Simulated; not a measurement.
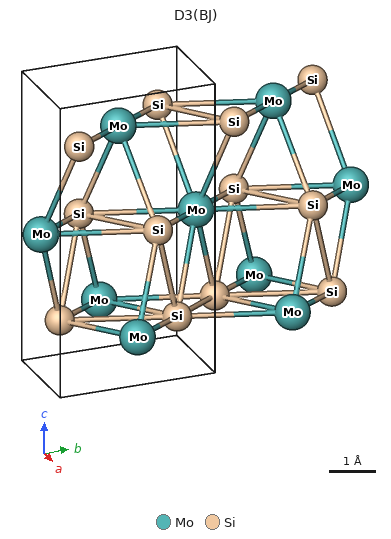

A crystal of Si2Mo (set up in P6_222), relaxed (cell and atoms) with several dispersion corrections. The picture shows the result with D3(BJ). A ball-and-stick model of the cell of the calculation, repeated 1 × 2 × 1 with one cell outlined, seen slightly off an axis.

Computed with an electronic-structure code: PBEsol, built-in PAW. Settings: plane-wave cutoff 420 eV; k-point mesh 7 × 7 × 4; occupations fermi-dirac; smearing width 0.05 eV; no spin polarisation; cell and atoms relaxed; force threshold 0.01 eV/Å.

```csv
dispersion correction,volume (Å³/atom),a (Å),c (Å)
D4,?,?,?
D3(BJ),12.838,4.527,6.509
D3(BJ)-ATM,12.910,4.536,6.520
none,13.223,4.575,6.566
```

> One row is withheld. What does the calculation give there?

With D4 the volume falls between D3(BJ)-ATM (12.910) and none (13.223). The calculation gives 13.009 Å³/atom (a = 4.548 Å, c = 6.535 Å). In order of volume: D3(BJ) < D3(BJ)-ATM < D4 < none; the spread is 3.0 %.

Whether another phase lies lower wasn't checked.

Timing: 4 timed runs behind this (inputs of 9 atoms) took 14 to 18 s of wall time each, on 4 threads of Arm Neoverse V2. For example: PBEsol cell relaxation, 14 s; PBEsol+D3(BJ) cell relaxation, 17 s; PBEsol+D4 cell relaxation, 17 s. Each time covers all that its run computed. The hosts were shared, and the program was a development build.
